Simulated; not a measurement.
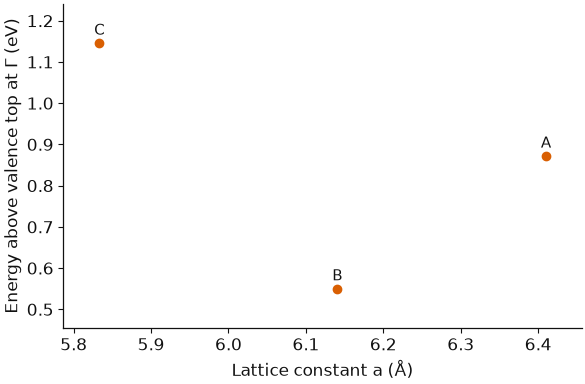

Lowest conduction level at Γ, counted from the valence-band top at Γ, for three zincblende crystals against the lattice constant, each in its database cell. All by LAPW with PBE, without spin-orbit coupling, no moments; potentials: all-electron LAPW.

### Which letter is which compound? They are CdS, CdTe and CdSe.

A is CdTe; B is CdSe; C is CdS.

### How does the value at Γ change from S to Te?

CdS 1.15, CdSe 0.55 and CdTe 0.87 eV: it doesn't move in one direction down the group.

```
compound  a (Å)  k mesh  Γ (eV)
     CdS  5.833   8×8×8    1.15
    CdSe  6.141   8×8×8    0.55
    CdTe  6.410   7×7×7    0.87
```

LDA, GGA and most meta-GGA functionals understate gaps. Spin-orbit coupling is left out, which matters for Te and Se. The usual form of CdS is wurtzite, though both occur. The usual form of CdSe is wurtzite, though both occur. The cells aren't all at rest for this functional, so they lie at different pressures.

Timing: 3 timed runs behind this (PBE single point; inputs of 2 atoms) needed 12 to 20 s of wall time each, on one thread of various AMD EPYC, Arm Neoverse and Intel Xeon processors. The hosts were shared, and the program was a development build.
